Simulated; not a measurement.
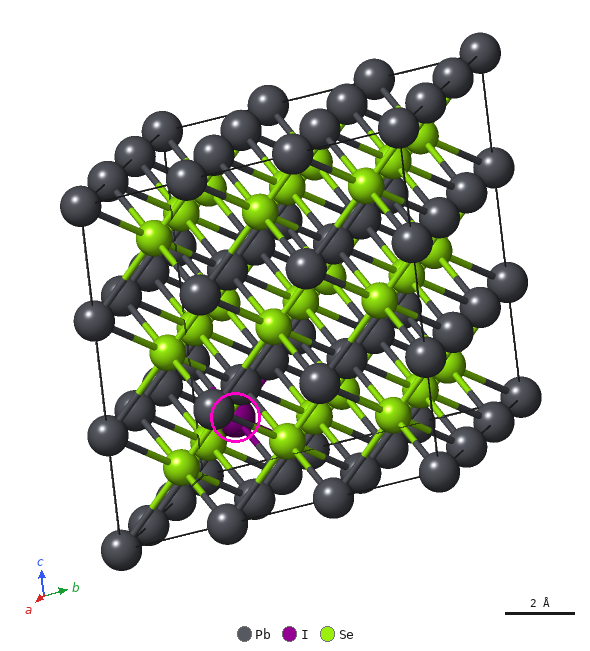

View slightly off an axis, drawn as a ball-and-stick model. Thin lines show the simulation cell, with boundary atoms drawn in all their periodic places.

The cell is given by a = 12.99 Å, b = 12.99 Å, c = 12.99 Å, α = 60.00°, β = 60.00°, γ = 60.00°.

Bonding distances used: I–Pb up to 3.70 Å, Pb–Se up to 3.46 Å (cut-off distances).

The composition is Pb27Se26I.

> State the lattice type.

Face-centred cubic.

> Describe the environment of the Se atoms.

Each Se has six Pb in an octahedral arrangement at about 3.1 Å.

> Describe the bonded network.

The bonds build a three-dimensional framework.

Provenance: a measured structure from the Crystallography Open Database, repeated into a supercell with a point defect put in. Earlier steps of the study may have refined or changed the cell and positions. An electronic-structure calculation with the program was run on it.

At this level of theory the cell isn't at rest (force components up to 1.3 eV/Å), so its distances can differ from those at equilibrium, the more so the softer the solid.

Cost: a run of the calculation behind this (54 atoms in its input) needed 3.6 min on 4 threads of Arm Neoverse N1, with a peak memory of 7.6 GiB. The command was `dft run input.yaml --threads 4 --pin off --max-ram 10240MiB --backend cpu --events-out ev --progress --plain --runs-dir out`. The host was shared, so the time is rough. The program was a development build.
